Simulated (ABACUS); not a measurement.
# Band-structure run of MgTe (part 1 of 2)

System: MgTe (4 atoms in the cell).
Method: Kohn-Sham DFT of a periodic cell, PBE, PseudoDojo NC FR 0.4 PBE standard, no spin polarisation (ABACUS 3.10.1).

The structure derives from an entry of the Crystallography Open Database. It belongs to a series of runs on one base structure; here: spin_orbit = off (averaged projectors).

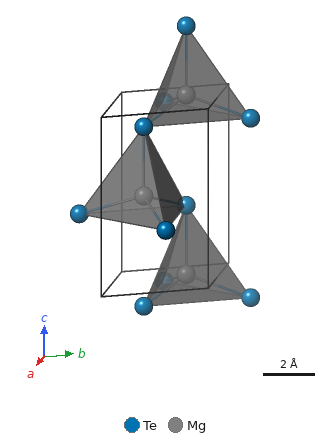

Figure 1. The structure (polyhedral view of the cell of the calculation, seen slightly off an axis; polyhedra are completed across the faces of the cell). An atom can appear more than once, as a periodic image.

Results in brief:

| quantity | value |
| --- | --- |
| outcome | converged |
| space group (tolerance 0.01 Å) | P6₃mc (186) |
| electrons treated | 52 |
| free energy | −8939.2490 eV |
| Fermi energy | 6.279 eV |
| gap on the k-point mesh | 2.65 eV |
| pressure | 3.05 GPa |
| largest force (length of the vector) | 0.251 eV/Å |
| hardware | 4 threads of AMD EPYC (Zen 5), 32 GiB of memory available, shared host |
| wall time | 4.3 s (CPU time 17 s) |
| peak memory | 0.48 GiB |

Points of doubt noted for this run: home made orbitals.

The input:
```
INPUT_PARAMETERS
suffix              MgTe
calculation         scf
basis_type          lcao
pseudo_dir          ./
orbital_dir         ./
symmetry            1
dft_functional      pbe
ecutwfc             100
pseudo_rcut         7
nspin               1
nbands              38
ks_solver           genelpa
smearing_method     fd
smearing_sigma      0.00367493
scf_thr             1e-07
scf_nmax            100
mixing_type         broyden
mixing_beta         0.7
cal_force           1
cal_stress          1
out_mul             1
out_chg             1
```

File STRU:
```
ATOMIC_SPECIES
Te 127.6000 Te.upf
Mg 24.3050 Mg.upf

NUMERICAL_ORBITAL
Te_confined-atom_8au_2s2p2d.orb
Mg_confined-atom_8au_3s2p1d.orb

LATTICE_CONSTANT
1.8897261246

LATTICE_VECTORS
4.5200000000 0.0000000000 0.0000000000
-2.2600000000 3.9144348251 0.0000000000
0.0000000000 0.0000000000 7.3300000000

ATOMIC_POSITIONS
Cartesian

Te
0.0
2
2.2600000002 1.3048116082 6.4870500000 1 1 1
-0.0000000002 2.6096232169 2.8220500000 1 1 1

Mg
0.0
2
2.2600000002 1.3048116082 3.6650000000 1 1 1
-0.0000000002 2.6096232169 0.0000000000 1 1 1
```

File KPT:
```
K_POINTS
0
Gamma
4 4 2 0 0 0
```

Run as:
```bash
OMP_NUM_THREADS=1 mpirun -np 4 abacus > log
```

The program's output:
```
ABACUS v3.10.1

               Atomic-orbital Based Ab-initio Computation at UStc

 ------------------------------------------------------------------------------------

 READING GENERAL INFORMATION
                           global_out_dir = OUT.MgTe/
                           global_in_card = INPUT
                               pseudo_dir = ./
                              orbital_dir = ./
                                    DSIZE = 4
                                    GSIZE = 1

 READING UNITCELL INFORMATION
                                    ntype = 2
                  lattice constant (Bohr) = 1.88973
              lattice constant (Angstrom) = 1

 READING ATOM TYPE 1
                               atom label = Te
                      L=0, number of zeta = 2
                      L=1, number of zeta = 2
                      L=2, number of zeta = 2
             number of atom for this type = 2

 READING ATOM TYPE 2
                               atom label = Mg
                      L=0, number of zeta = 3
                      L=1, number of zeta = 2
                      L=2, number of zeta = 1
             number of atom for this type = 2

                        TOTAL ATOM NUMBER = 4
CARTESIAN COORDINATES ( UNIT =       1.889726124600 Bohr ).
    atom                   x                   y                   z     mag                  vx                  vy                  vz
tauc_Te1            2.2600000002        1.3048116082        6.4870500000  0.0000        0.0000000000        0.0000000000        0.0000000000
tauc_Te2           -0.0000000002        2.6096232169        2.8220500000  0.0000        0.0000000000        0.0000000000        0.0000000000
tauc_Mg1            2.2600000002        1.3048116082        3.6650000000  0.0000        0.0000000000        0.0000000000        0.0000000000
tauc_Mg2           -0.0000000002        2.6096232169        0.0000000000  0.0000        0.0000000000        0.0000000000        0.0000000000

                          Volume (Bohr^3) = 875.202
                             Volume (A^3) = 129.691

 Lattice vectors: (Cartesian coordinate: in unit of a_0)
                +4.52                  +0                  +0
                -2.26            +3.91443                  +0
                   +0                  +0               +7.33
 Reciprocal vectors: (Cartesian coordinate: in unit of 2 pi/a_0)
            +0.221239           +0.127732                  -0
                   -0           +0.255465                  -0
                   +0                  -0           +0.136426
 The esolver type has been set to : ksdft_lcao

                PAO radial cut off (Bohr) = 7

 Read in pseudopotential file is Te.upf
                     pseudopotential type = NC
          exchange-correlation functional = PBE
                 nonlocal core correction = 1
                        valence electrons = 16
                                     lmax = 2
                           number of zeta = 3
                     number of projectors = 6
                           L of projector = 0
                           L of projector = 0
                           L of projector = 1
                           L of projector = 1
                           L of projector = 2
                           L of projector = 2
                PAO radial cut off (Bohr) = 7

 Read in pseudopotential file is Mg.upf
                     pseudopotential type = NC
          exchange-correlation functional = PBE
                 nonlocal core correction = 0
                        valence electrons = 10
                                     lmax = 1
                           number of zeta = 3
                     number of projectors = 4
                           L of projector = 0
                           L of projector = 0
                           L of projector = 1
                           L of projector = 1
     initial pseudo atomic orbital number = 28

 SETUP THE ELECTRONS NUMBER
            electron number of element Te = 16
      total electron number of element Te = 32
            electron number of element Mg = 10
      total electron number of element Mg = 20
            AUTOSET number of electrons:  = 52
                           occupied bands = 26
                                   NLOCAL = 64
                                   NBANDS = 38
                                   NBANDS = 38
                                   NLOCAL = 64

%%%%%%%%%%%%%%%%%%%%%%%%%%%%%%%%%%%%%%%%%%%%%%%%%%%%%%%%%%%%%%%%%%%%%%%%%%%%%%%%%%%%%%%%%%%%%%%%%%%%%%%%%%
 Warning: the number of valence electrons in pseudopotential > 6 for Te: [Kr] 4d10 5s2 5p4
 Warning: the number of valence electrons in pseudopotential > 2 for Mg: [Ne] 3s2
 Pseudopotentials with additional electrons can yield (more) accurate outcomes, but may be less efficient.
 If you're confident that your chosen pseudopotential is appropriate, you can safely ignore this warning.
%%%%%%%%%%%%%%%%%%%%%%%%%%%%%%%%%%%%%%%%%%%%%%%%%%%%%%%%%%%%%%%%%%%%%%%%%%%%%%%%%%%%%%%%%%%%%%%%%%%%%%%%%%

 SETUP THE PLANE WAVE BASIS
 energy cutoff for charge/potential (unit:Ry) = 400
            fft grid for charge/potential = [ 60, 60, 90 ]
                        fft grid division = [ 5, 5, 3 ]
        big fft grid for charge/potential = [ 12, 12, 30 ]
                                     nbxx = 1152
                                     nrxx = 86400

 SETUP PLANE WAVES FOR CHARGE/POTENTIAL
                    number of plane waves = 118229
                         number of sticks = 2017

 PARALLEL PW FOR CHARGE/POTENTIAL
     PROC   COLUMNS(POT)             PW
        1            504          29556
        2            504          29558
        3            504          29556
        4            505          29559
 --------------- sum -------------------
        4           2017         118229
                            number of |g| = 4712
                                  max |g| = 36.1814
                                  min |g| = 0

----------- Double Check Mixing Parameters Begin ------------
mixing_type: broyden
mixing_beta: 0.7
mixing_gg0: 1
mixing_gg0_min: 0.1
mixing_ndim: 8
----------- Double Check Mixing Parameters End ------------

 LATTICE VECTORS: (CARTESIAN COORDINATE: IN UNIT OF A0)
                +4.52                  +0                  +0
                -2.26            +3.91443                  +0
                   +0                  +0               +7.33
                       right hand lattice = 1
                                   NORM_A = 4.52
                                   NORM_B = 4.52
                                   NORM_C = 7.33
                           ALPHA (DEGREE) = 90
                           BETA  (DEGREE) = 90
                           GAMMA (DEGREE) = 120

 The lattice vectors have been changed (STRU_SIMPLE.cif)

(for optimal symmetric configuration:)
                             BRAVAIS TYPE = 4
                     BRAVAIS LATTICE NAME = 04. Hexagonal cell
                                    ibrav = 4
                                    IBRAV = 4
                                  BRAVAIS = HEXAGONAL CELL
                       LATTICE CONSTANT A = 4.52
                                C/A RATIO = 1.62168
Original cell was already a primitive cell.
                        ROTATION MATRICES = 24
              PURE POINT GROUP OPERATIONS = 6
                   SPACE GROUP OPERATIONS = 12
                                       C2 = 0
                                       C3 = 2
                                       C4 = 0
                                       C6 = 0
                                       S1 = 3
                                       S3 = 0
                                       S4 = 0
                                       S6 = 0
                              POINT GROUP = C_3v
                                       C2 = 1
                                       C3 = 2
                                       C4 = 0
                                       C6 = 2
                                       S1 = 6
                                       S3 = 0
                                       S4 = 0
                                       S6 = 0
               POINT GROUP IN SPACE GROUP = C_6v

 SETUP K-POINTS
                                    nspin = 1
                   Input type of k points = Monkhorst-Pack(Gamma)
                                   nkstot = 32
                       right hand lattice = 1
(for reciprocal lattice: )
                             BRAVAIS TYPE = 4
                     BRAVAIS LATTICE NAME = 04. Hexagonal cell
                                    ibrav = 4
                       right hand lattice = 1
(for k-lattice: )
                             BRAVAIS TYPE = 4
                     BRAVAIS LATTICE NAME = 04. Hexagonal cell
                                    ibrav = 4
                       right hand lattice = 1
                        ROTATION MATRICES = 24
                               nkstot_ibz = 8
K-POINTS REDUCTION ACCORDING TO SYMMETRY
     IBZ    DIRECT_X    DIRECT_Y    DIRECT_Z  WEIGHT  ibz2bz
       1  0.00000000  0.00000000  0.00000000  0.0312       0
       2 -0.25000000  0.25000000  0.00000000  0.1875       1
       3  0.50000000  0.50000000  0.00000000  0.0938       2
       4  0.50000000  0.25000000  0.00000000  0.1875       5
       5  0.00000000  0.00000000  0.50000000  0.0312      16
       6 -0.25000000  0.25000000  0.50000000  0.1875      17
       7  0.50000000  0.50000000  0.50000000  0.0938      18
       8  0.50000000  0.25000000  0.50000000  0.1875      21

                               nkstot now = 8
[... K-POINTS DIRECT COORDINATES: 8 rows ...]

           k-point number in this process = 8
       minimum distributed K point number = 8
[... stars of the k points ...]

[... K-POINTS CARTESIAN COORDINATES: 8 rows ...]

[... K-POINTS DIRECT COORDINATES: 8 rows ...]

 SETUP PLANE WAVES FOR WAVE FUNCTIONS
     energy cutoff for wavefunc (unit:Ry) = 100
              fft grid for wave functions = [ 60, 60, 90 ]
                    number of plane waves = 18437
                         number of sticks = 583

 PARALLEL PW FOR WAVE FUNCTIONS
     PROC   COLUMNS(POT)             PW
        1            146           4612
        2            145           4605
        3            146           4610
        4            146           4610
 --------------- sum -------------------
        4            583          18437

 SET NONLOCAL PSEUDOPOTENTIAL PROJECTORS
 SET NONLOCAL PSEUDOPOTENTIAL PROJECTORS
 max number of nonlocal projetors among all species is 6

 -------------------------------------------
 SELF-CONSISTENT
 -------------------------------------------

 SETUP SEARCHING RADIUS FOR PROGRAM TO SEARCH ADJACENT ATOMS
                  longest orb rcut (Bohr) = 8
   longest nonlocal projector rcut (Bohr) = 2.3
                     search radius (Bohr) = 20.6
              searching radius is (Bohr)) = 20.6
         searching radius unit is (Bohr)) = 1.89
                         PeriodicBoundary = 1
                        Radius(unit:lat0) = 10.9
                                   glayer = [ 4, 4, 3 ]
                             glayer_minus = [ 3, 3, 2 ]

Find the coordinate range of the input atom(unit:lat0).
                                  min_tau = [ -20.3, -10.4, -14.7 ]
                                  max_tau = [ 22.6, 14.4, 21.1 ]
                                BoxNumber = [ 7, 7, 5 ]

 SETUP EXTENDED REAL SPACE GRID FOR GRID INTEGRATION
                          real space grid = [ 60, 60, 90 ]
                 big cell numbers in grid = [ 12, 12, 30 ]
             meshcell numbers in big cell = [ 5, 5, 3 ]
                        extended fft grid = [ 13, 13, 18 ]
                dimension of extened grid = [ 39, 39, 67 ]
                            UnitCellTotal = 75
              Atom number in sub-FFT-grid = 4
    Local orbitals number in sub-FFT-grid = 64
                                ParaV.nnr = 31620
                                 init_chg = atomic

 LCAO ALGORITHM --------------- ION=   1  ELEC=   1--------------------------------

 Density error is 0.0448443912941
----------------------------------------------------------
     Energy           Rydberg                 eV
----------------------------------------------------------
 E_KohnSham     -657.0055740511      -8939.0194248562
 E_Harris       -655.6687732223      -8920.8313164933
 E_Fermi        0.4584902693         6.2380801402
----------------------------------------------------------

 LCAO ALGORITHM --------------- ION=   1  ELEC=   2--------------------------------

 Density error is 0.0118607413214
----------------------------------------------------------
     Energy           Rydberg                 eV
----------------------------------------------------------
 E_KohnSham     -657.0221873635      -8939.2454605673
 E_Harris       -657.5062084747      -8945.8309056316
 E_Fermi        0.4610361602         6.2727187626
----------------------------------------------------------

 LCAO ALGORITHM --------------- ION=   1  ELEC=   3--------------------------------

 Density error is 0.00373063529989
----------------------------------------------------------
     Energy           Rydberg                 eV
----------------------------------------------------------
 E_KohnSham     -657.0224258607      -8939.2487054874
 E_Harris       -657.0437625855      -8939.5390065226
 E_Fermi        0.4605432315         6.2660121237
----------------------------------------------------------

 LCAO ALGORITHM --------------- ION=   1  ELEC=   4--------------------------------

 Density error is 0.000418689703923
----------------------------------------------------------
     Energy           Rydberg                 eV
----------------------------------------------------------
 E_KohnSham     -657.0224442701      -8939.2489559609
 E_Harris       -656.9977224792      -8938.9125987398
 E_Fermi        0.4611253382         6.2739320911
----------------------------------------------------------

 LCAO ALGORITHM --------------- ION=   1  ELEC=   5--------------------------------

 Density error is 8.16321188506e-05
----------------------------------------------------------
     Energy           Rydberg                 eV
```
